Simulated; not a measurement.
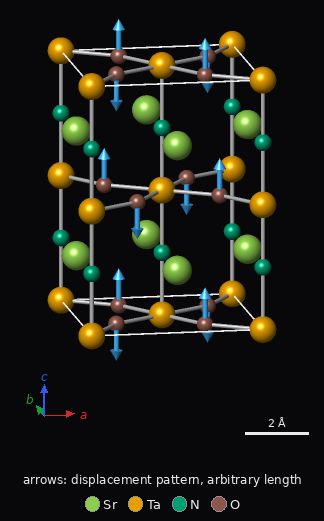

One vibrational mode of crystalline SrTaNO2 at the zone centre. Displacements are drawn as blue arrows; their common scale and sign are arbitrary. Style: ball-and-stick. Shown: the conventional cell (2 times the calculation's cell), slightly off an axis. Lengths and directions refer to the drawn axes. Only the shorter bonds are drawn.

The calculation used DFT PBEsol, scalar-relativistic, plane waves, PAW. Settings: plane-wave cutoff 420 eV; k-point mesh 8 × 8 × 8; occupations gaussian; smearing width 0.05 eV; no spin polarisation.

Frequencies are those without the non-analytic (LO–TO) term.

Describe the mode and give its frequency.

This is the B₁u mode at 39.9 meV, optical level 12 of 19, counted from below (2 lower levels are imaginary, so the structure is unstable), silent by symmetry (neither infrared- nor Raman-active). The Sr and Ta and N atoms stay at rest; all motion is along c; atoms of one kind move against one another, with no net shift of their sublattice.

The PBEsol phonon run behind this took 5.5 min (wall time) on 2 threads of Arm Neoverse V2, with a peak memory of 0.98 GiB. The command was `dft run input.yaml --threads 2 --pin off --max-ram 5120MiB --backend cpu --events-out ev --progress --plain --runs-dir out`. The host was shared, and the program was a development build.
